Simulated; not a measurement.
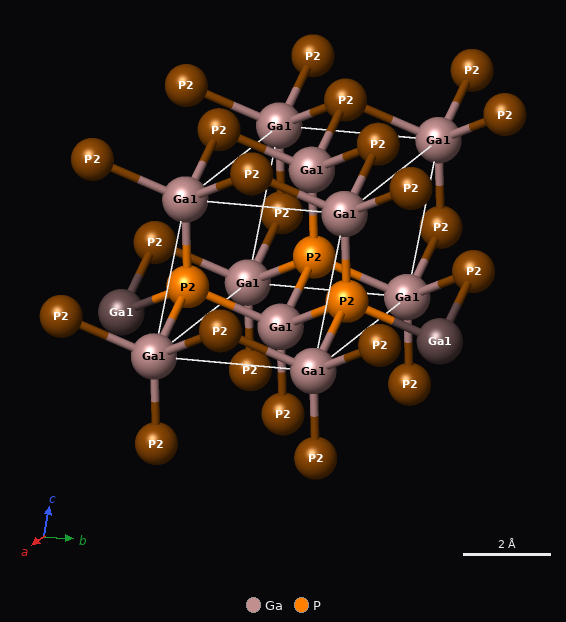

The input geometry of run 1 (ball-and-stick view of the cell 2 times as large as that of the calculation, set on its symmetry axes, seen slightly off an axis; neighbours outside the cell are drawn fainter; atoms are numbered from 1 in the order of the input). Near neighbours in the crystal (not all of them lie inside the picture): Ga has 4 P at 2.15 to 2.63 Å; P has 4 Ga at 2.15 to 2.63 Å.

# What a change does: single-point calculation on GaP

System: GaP (2 atoms in the cell).
Method of run 1: DFT PBE, scalar-relativistic, plane waves, PAW, no spin polarisation.

The structure derives from an entry of the Crystallography Open Database. Text and figures count atoms from 1; the logs count them from 0 in places.

### The input, run 1
```yaml
crystal:
  lattice:
    - [0.0, 2.7525368124, 2.7525368124]
    - [2.7525368124, 0.0, 2.7525368124]
    - [2.7525368124, 2.7525368124, 0.0]
  atoms:
    - { symbol: Ga, position: [0.0, 0.0, 0.0] }
    - { symbol: P, position: [0.75, 0.75, 0.6729321717] }
basis:
  ecutwfc: 420
kpoints:
  mp_grid: { grid: [8, 8, 8] }
hamiltonian:
  xc: pbe
scf:
  occupations: { method: gaussian, width: 0.05 }
output:
  forces: true
  stress: true
  eigenvalues: true
```

Launched with:
```bash
dft run input.yaml --threads 2 --pin off --max-ram 5120MiB --backend cpu --events-out ev --progress --plain --runs-dir out
```

Hardware: 2 threads of Intel Xeon (Sapphire Rapids), 192 GiB of memory available, shared host.

### Output, shortened to warnings, some set-up lines, iterations and results (run 1)
```
Basis set: ecut = 420 eV, 869 PW (Γ), exchange–correlation on 54×54×54 points (8 copies of the dense FFT grid, shifted against one another)
Symmetry: 2 space group operations
k-points: 150 of 512 (time reversal used)
Initial density: superposition of atomic densities (neutral atoms: chi_scale 0, normalization atom), corrected by the library's trained network
[...]
SCF iter   1: F=—  HF=-4539.128447 eV  |F-HF|=—  |Δ(HF+E_count)|=         —  Δρ=1.36e-3  dr2=7.66e-4  ethr=1.77e-3  ⟨swp⟩=6.2  Hψ=12951  notcnv=0
SCF iter   2: F=—  HF=-4539.127466 eV  |F-HF|=—  |Δ(HF+E_count)|=   9.80e-4  Δρ=1.16e-3  dr2=3.70e-4  ethr=4.26e-6  ⟨swp⟩=2.5  Hψ=4806  notcnv=0
SCF iter   3: F=—  HF=-4539.127292 eV  |F-HF|=—  |Δ(HF+E_count)|=   1.74e-4  Δρ=4.67e-4  dr2=5.78e-5  ethr=2.05e-6  ⟨swp⟩=2.3  Hψ=2945  notcnv=0
SCF iter   4: F=—  HF=-4539.127313 eV  |F-HF|=—  |Δ(HF+E_count)|=   2.06e-5  Δρ=1.41e-4  dr2=5.75e-6  ethr=3.21e-7  ⟨swp⟩=2.0  Hψ=3316  notcnv=0
SCF iter   5: F=—  HF=-4539.127311 eV  |F-HF|=—  |Δ(HF+E_count)|=   1.96e-6  Δρ=4.18e-5  dr2=6.34e-7  ethr=3.19e-8  ⟨swp⟩=2.0  Hψ=3304  notcnv=0
SCF iter   6: F=-4539.127311 eV  HF=-4539.127311 eV  |F-HF|=7.47e-8  |Δ(HF+E_count)|=   1.79e-7  Δρ=2.06e-5  dr2=9.47e-8  ethr=5.56e-10  ⟨swp⟩=4.8  Hψ=10935  notcnv=0
SCF 1 converged in 6 iterations: F = -4539.127311 eV  dr2 = 9.47e-8
SCF converged after 6 iterations
Free energy (F): -4539.127311 eV
Harris-Foulkes:  -4539.127311 eV  (|F-HF|=7.47e-8)
Internal energy: -4539.127311 eV  (E = F + TS)
E sigma→0 (E₀):  -4539.127311 eV
Fermi energy:    7.569015 eV
--- Per-component energies (eV) ---
  E_band       = -65.734639
  E_kinetic    = 185.967548
  E_local      = -2226.373235  (includes V_loc(G=0)·N_el)
  E_nonlocal   = 458.721224
  E_hartree    = 1026.570740
  E_xc         = -130.586246
  E_vxc        = -118.731019  (∫ρ·V_xc dr)
  E_paw        = -2558.059989  (= ΣΔE_a)
  E_vpaw       = -418.445766  (= ΣTr[D̂ρ^β])
  E_aug_tail   = -0.000087  (compensation charges beyond the density's cutoff)
  E_ewald      = -1295.367266
  E_smearing   = -0.000000  (= −TS)
  E_closure    = -0.000000  (closes the sum)
  Σ components = -4539.127311   (vs F -4539.127311, Δ=0.00e0)
--- Forces (eV/Å), atoms counted from 1 ---
  atom   1  Ga    -2.06563226    -2.06563226     1.29880864
  atom   2  P      2.06564850     2.06564850    -1.29882129
  max |Σ_I F_I| component: 1.62e-5 eV/Å
--- Stress (GPa, compression-positive) ---
        2.343964       3.587453      -6.068459
        3.587453       2.343964      -6.068459
       -6.068459      -6.068459       4.428870
  P = ⅓ Tr σ = 3.0389 GPa (30.389 kbar)
```

Run 2 used a changed input.

### The two runs side by side

```csv
quantity,run 1,run 2
outcome,converged,converged
free energy per atom (eV),−2269.5637,−2269.4652
gap on the mesh (eV),0.51,0.33
pressure (GPa),3.04,4.56
largest force (eV/Å),3.197,4.263
SCF iterations,6,6
irreducible k-points,150,150
plane waves at Γ,869,869
wall time (shared host),4.4 s,3.6 s
```

Which change of the input explains these differences?

The change (lines with − go, lines with + come):
```diff
-    - { symbol: P, position: [0.75, 0.75, 0.6729321717] }
+    - { symbol: P, position: [0.804495184, 0.804495184, 0.6569709019] }
```

With the same functional and potentials, run 2 lies 98.4 meV per atom higher. The gap on the mesh goes from 0.51 to 0.33 eV. The pressure goes from 3.04 to 4.56 GPa. The largest force goes from 3.197 to 4.263 eV/Å. The number of SCF iterations is the same.

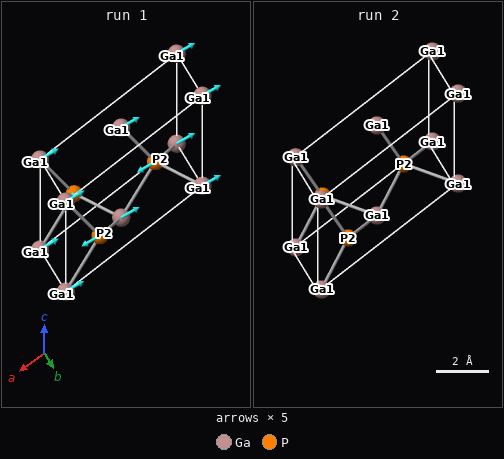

The two input geometries at one scale (ball-and-stick view of the cell 2 times as large as that of the calculation, set on its symmetry axes, seen at an oblique angle). The teal arrows on the first give the shifts of the atoms relative to the cell, magnified 5 times. The largest moves, 0.17 Å, are those of Ga1 and P2. By element the largest moves are P 0.17 Å, Ga 0.17 Å. The lattice vectors keep their values. Among the contacts that change: Ga1–P2 2.634 → 2.356 Å.

### Output, shortened to warnings, some set-up lines, iterations and results (run 2)
```
Basis set: ecut = 420 eV, 869 PW (Γ), exchange–correlation on 54×54×54 points (8 copies of the dense FFT grid, shifted against one another)
Symmetry: 2 space group operations
k-points: 150 of 512 (time reversal used)
Initial density: superposition of atomic densities (neutral atoms: chi_scale 0, normalization atom), corrected by the library's trained network
[...]
SCF iter   1: F=—  HF=-4538.930320 eV  |F-HF|=—  |Δ(HF+E_count)|=         —  Δρ=1.05e-3  dr2=4.41e-4  ethr=1.77e-3  ⟨swp⟩=6.1  Hψ=12668  notcnv=0
SCF iter   2: F=—  HF=-4538.930396 eV  |F-HF|=—  |Δ(HF+E_count)|=   7.64e-5  Δρ=4.53e-4  dr2=4.91e-5  ethr=2.45e-6  ⟨swp⟩=2.8  Hψ=4889  notcnv=0
SCF iter   3: F=—  HF=-4538.930429 eV  |F-HF|=—  |Δ(HF+E_count)|=   3.30e-5  Δρ=1.38e-4  dr2=4.01e-6  ethr=2.73e-7  ⟨swp⟩=3.0  Hψ=3482  notcnv=0
SCF iter   4: F=—  HF=-4538.930436 eV  |F-HF|=—  |Δ(HF+E_count)|=   6.44e-6  Δρ=4.43e-5  dr2=4.09e-7  ethr=2.23e-8  ⟨swp⟩=2.0  Hψ=3343  notcnv=0
SCF iter   5: F=-4538.930436 eV  HF=-4538.930436 eV  |F-HF|=6.02e-8  |Δ(HF+E_count)|=   7.05e-7  Δρ=1.51e-5  dr2=7.46e-8  ethr=2.27e-9  ⟨swp⟩=2.0  Hψ=3333  notcnv=0
SCF iter   6: F=-4538.930436 eV  HF=-4538.930436 eV  |F-HF|=3.71e-9  |Δ(HF+E_count)|=   1.15e-8  Δρ=3.88e-6  dr2=3.28e-9  ethr=4.14e-10  ⟨swp⟩=4.0  Hψ=10149  notcnv=0
SCF 1 converged in 6 iterations: F = -4538.930436 eV  dr2 = 3.28e-9
SCF converged after 6 iterations
Free energy (F): -4538.930436 eV
Harris-Foulkes:  -4538.930436 eV  (|F-HF|=3.71e-9)
Internal energy: -4538.930436 eV  (E = F + TS)
E sigma→0 (E₀):  -4538.930436 eV
Fermi energy:    7.451823 eV
--- Per-component energies (eV) ---
  E_band       = -66.528872
  E_kinetic    = 186.241427
  E_local      = -2229.409344  (includes V_loc(G=0)·N_el)
  E_nonlocal   = 458.679169
  E_hartree    = 1027.427403
  E_xc         = -130.727625
  E_vxc        = -118.896613  (∫ρ·V_xc dr)
  E_paw        = -2557.818229  (= ΣΔE_a)
  E_vpaw       = -417.998369  (= ΣTr[D̂ρ^β])
  E_aug_tail   = -0.000089  (compensation charges beyond the density's cutoff)
  E_ewald      = -1293.323148
  E_smearing   = -0.000000  (= −TS)
  E_closure    = 0.000000  (closes the sum)
  Σ components = -4538.930436   (vs F -4538.930436, Δ=0.00e0)
--- Forces (eV/Å), atoms counted from 1 ---
  atom   1  Ga    -2.10017801    -2.10017801     3.05780845
  atom   2  P      2.10017546     2.10017546    -3.05780575
  max |Σ_I F_I| component: 2.70e-6 eV/Å
--- Stress (GPa, compression-positive) ---
        5.621104       9.595274      -5.955714
        9.595274       5.621104      -5.955714
       -5.955715      -5.955715       2.438289
  P = ⅓ Tr σ = 4.5602 GPa (45.602 kbar)
```
